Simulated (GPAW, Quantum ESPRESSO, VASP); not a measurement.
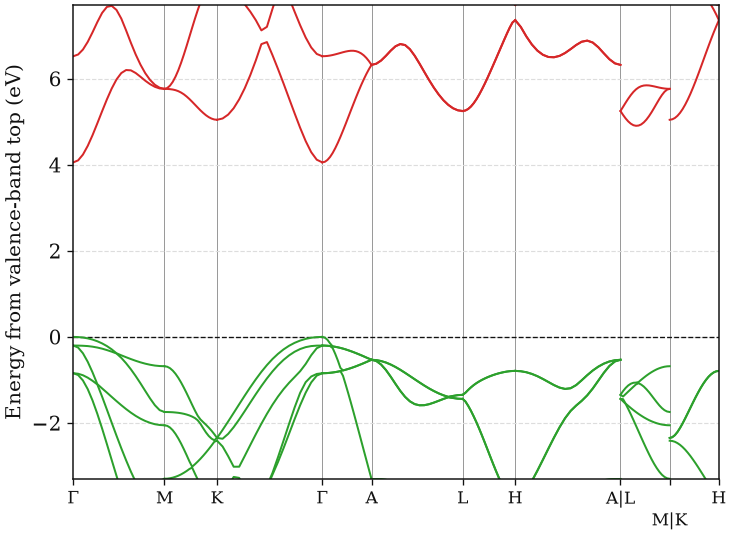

Band structure. Energies are counted from the top of the valence band.

Question: Which of these calculations gave it?
A. wurtzite AlN, space group P6_3mc, 4 atoms in the cell (a = 3.129 Å, c = 5.016 Å (hexagonal axes)); PBE
B. ZrSiO₄, space group I4_1/amd (No. 141), 12 atoms in the primitive cell (a = 6.607 Å, c = 5.982 Å (tetragonal axes)); PBEsol
C. GaN, space group P2_1, close to P6_3mc, 4 atoms in the cell (a = 3.18 Å, b = 3.17 Å, c = 5.17 Å, α = 90.00°, β = 90.00°, γ = 119.57°); PBEsol
D. bcc Ag, space group Im-3m (No. 229), 1 atom in the primitive cell (cubic a = 3.311 Å); PBEsol

Answer: A. An insulator. The gap along this path is 4.06 eV and direct: both edges lie at Γ. The top valence level at Γ is a single band, not degenerate (spin aside). The top valence band spans 2.3 eV and the lowest conduction band 3.3 eV. A hexagonal (primitive) lattice: the path Γ–M–K–Γ–A–L–H–A|L–M|K–H runs through the special points of its Brillouin zone.

VASP; PBE, VASP PAW PBE potentials, release 64 (Al, N), no spin polarisation, no spin-orbit coupling, 9×9×4 k mesh, 520 eV cutoff.

LDA, GGA and most meta-GGA functionals understate gaps. The cell was derived from a database entry in an earlier step, so it needn't be the measured one.

Cost: PBEsol band structure in Quantum ESPRESSO, 7.5 s on 2 MPI ranks. The hosts were shared, so the times are rough.
